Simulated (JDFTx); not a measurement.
## Energy of ZrN along an even scaling of the cell

System: ZrN (Fm-3m, 2 atoms in the cell).
Method: Kohn-Sham DFT of a periodic cell, PBEsol, PseudoDojo-SR-PBEsol-0.4.1-standard, no spin polarisation (JDFTx 1.7.0 (patched build)).

The 7 runs differ only in the geometry, by an even scaling of the cell at fixed fractional positions. The structure derives from an entry of the Crystallography Open Database.

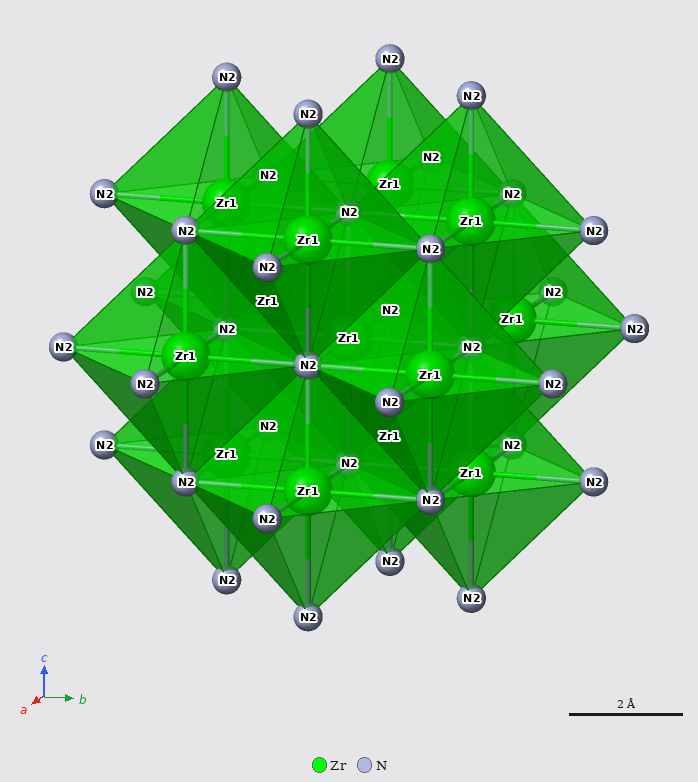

Figure 1. The structure of run 4 (polyhedral view of the cell 4 times as large as that of the calculation, set on its symmetry axes, seen slightly off an axis; polyhedra are completed across the faces of the cell; atoms are numbered from 1 in the order of the input).

## Input of run 4
```
lattice Face-Centered Cubic 8.6927401733
coords-type Lattice
ion Zr     0.5000000000     0.5000000000     0.5000000000 1
ion N      0.0000000000     0.0000000000     0.0000000000 1

ion-species pseudo/Zr.upf
ion-species pseudo/N.upf
elec-cutoff 42 336
elec-ex-corr gga-PBEsol
kpoint-folding 10 10 10
elec-smearing Fermi 0.0018374661
elec-n-bands 14
electronic-SCF nIterations 100 energyDiffThreshold 1e-09
electronic-minimize nIterations 30 energyDiffThreshold 1e-7
forces-output-coords Cartesian

dump-name run.$VAR
dump End Ecomponents EigStats BandEigs Kpoints Forces Stress
```

Command:
```bash
jdftx -c 1 -i ZrN.in -o ZrN.out
```

Lattice vectors (Å) and fractional positions of run 4:
```
   0.000000    2.300000    2.300000
   2.300000    0.000000    2.300000
   2.300000    2.300000    0.000000
Zr  0.500000  0.500000  0.500000
N   0.000000  0.000000  0.000000
```

Run 3 has the same physical settings and fractional positions; its lattice vectors (Å) are:
```
   0.000000    2.284563    2.284563
   2.284563    0.000000    2.284563
   2.284563    2.284563    0.000000
```

## Results, with one run withheld

```csv
run,volume per atom (Å³),"free energy per atom, from the lowest run given (meV)",pressure (GPa)
1,11.437,9.03,9.08
2,11.680,0.00,2.90
3,11.924,?,?
4,12.167,7.69,−7.60
5,12.410,22.66,−12.05
6,12.654,44.03,−16.04
7,12.897,71.14,−19.61
```

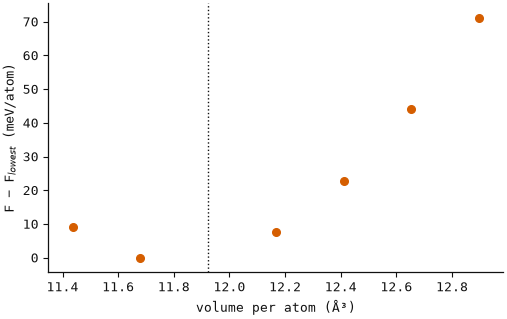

Figure 2. Free energy per atom of the runs given; the dotted line marks run 3.

What should run 3 give?

A cubic polynomial in V^(−2/3) (the Birch–Murnaghan form), fitted to the 6 runs given, misses them by at most 0.03 meV per atom. With x = V^(−2/3) − 0.18881 Å⁻², it reads F = 8.7561 − 4841 x + 5.9121e+05 x² + 5.0843e+05 x³ (meV per atom). At run 3 it gives −0.13 meV per atom, and the run itself gives −0.14. The slope of the fit gives a pressure −dF/dV of −2.64 GPa there, and the run prints −2.64 GPa. The fit has its minimum at 11.805 Å³ per atom, where V d²F/dV² gives 268 GPa: the bulk modulus at this level, since symmetry fixes the shape and the positions.

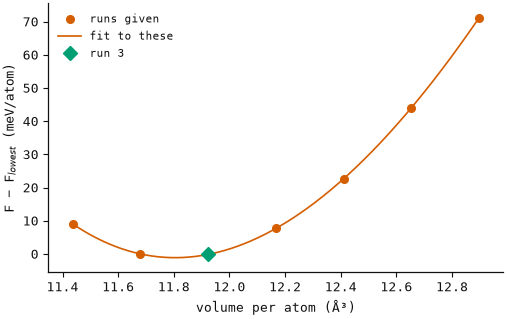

Figure 3. The fit and the withheld run.

## Some lines of the output (run 3)
```
[...]
elec-smearing Fermi 0.00183747
unit cell volume = 160.93
     Etot =      -57.4880676766821779
        F =      -57.4882931322974642
	HOMO-LUMO gap: +0.000508
	Optical gap  : +0.030492 at state 14 ( [ +0.000000 +0.100000 -0.100000 ] spin 0 )
```

Notes: The cell holds an odd number of electrons but the run has no spin polarisation.

Time and hardware: 7 timed runs behind this (PBEsol equation of state; inputs of 2 atoms) needed 94 s to 2.2 min of wall time each (median 1.7 min), on one thread of Arm Neoverse N1. The hosts were shared with other jobs, which can slow a run.
